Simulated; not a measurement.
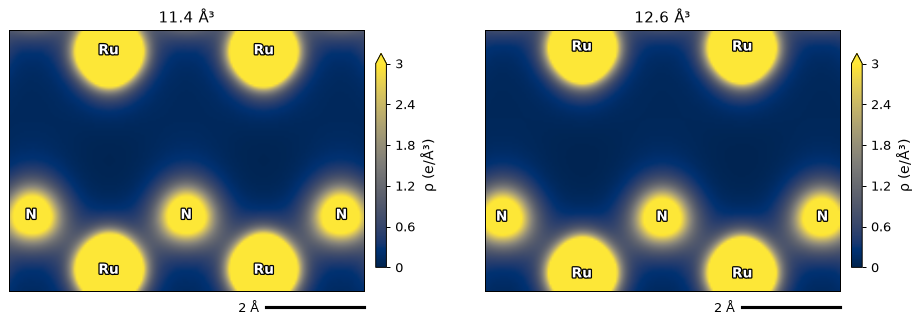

RuN. The valence pseudo-density of cells scaled evenly to different volumes (given per atom above each panel), on the (11̄0) plane of each (indices in the axes of the cell below), at one length scale and on one colour scale.

A structure from a database of computed crystals, not necessarily the ambient phase.

Level of theory: Kohn-Sham DFT of a periodic cell, PBE, built-in PAW.

The largest cell:

```xyz
2
Lattice="0.0000 2.3269 2.3269 2.3269 0.0000 2.3269 2.3269 2.3269 0.0000" Properties=species:S:1:pos:R:3 pbc="T T T"
Ru    0.0000    0.0000    0.0000
N     1.1634    1.1634    1.1634
```

| volume (Å³/atom) | Ru–N contact in the plane (Å) | ρ at its midpoint (e/Å³) | pressure (GPa) | 
| --- | --- | --- | --- |
| 11.41 | 1.950 | 1.059 | 8.3 | 
| 12.36 | 2.002 | ? | ? | 
| 12.60 | 2.015 | 0.908 | −15.5 | 

What values belong in the row with question marks?

Over the known rows ln ρ falls by 2.37 per Å of Ru–N distance (the line through the two), which gives 0.936 e/Å³ at 2.002 Å; the calculation gives 0.934 e/Å³. For the pressure, a straight line in volume between the neighbouring rows gives −10.7 GPa; the calculation gives −11.8, lower because pressure rises ever faster on compression.

Cost: 3 timed runs behind this (PBE single point; inputs of 2 atoms) needed 1.1 s of wall time each, on 2 threads of Arm Neoverse V2. Launch command: `dft run input.yaml --threads 2 --pin off --max-ram 5120MiB --backend cpu --events-out ev --progress --plain --runs-dir out`. The hosts were shared, so the times are rough. The program was a development build.
